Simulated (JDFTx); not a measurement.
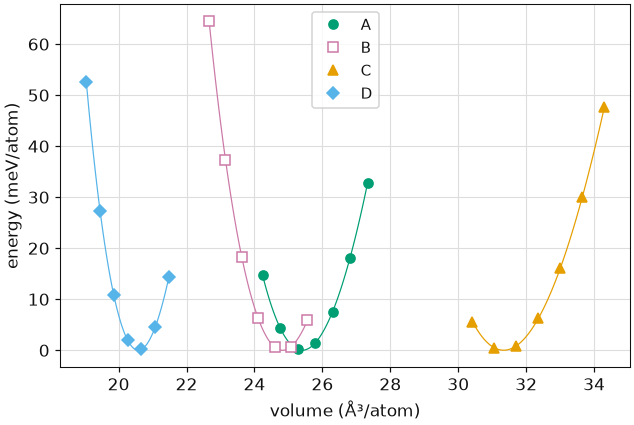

The figure shows the energy against volume, with one curve for each compound, for HfTe₂, PtSe₂, Te₂Pd and ZrSe₂ (all in space group P-3m1 (No. 164)). The labels are replaced by letters.

Method: plane-wave DFT, no spin polarisation; energies at scaled volumes of the given cell, shape and fractions fixed, counted from the fit's minimum, third-order Birch-Murnaghan fit (JDFTx 1.7.0 (patched build)). Level: PBEsol.

occupations Fermi–Dirac; smearing width 0.05 eV; potentials PseudoDojo SR PBEsol 0.4.1 standard.

Which letter stands for which compound?

A: ZrSe2; B: Te2Pd; C: HfTe2; D: PtSe2.

Keep in mind: spin-orbit coupling left out, heavy elements (PtSe2); shape and atomic fractions are frozen while scaling, which makes layered, chain and framework solids too stiff.
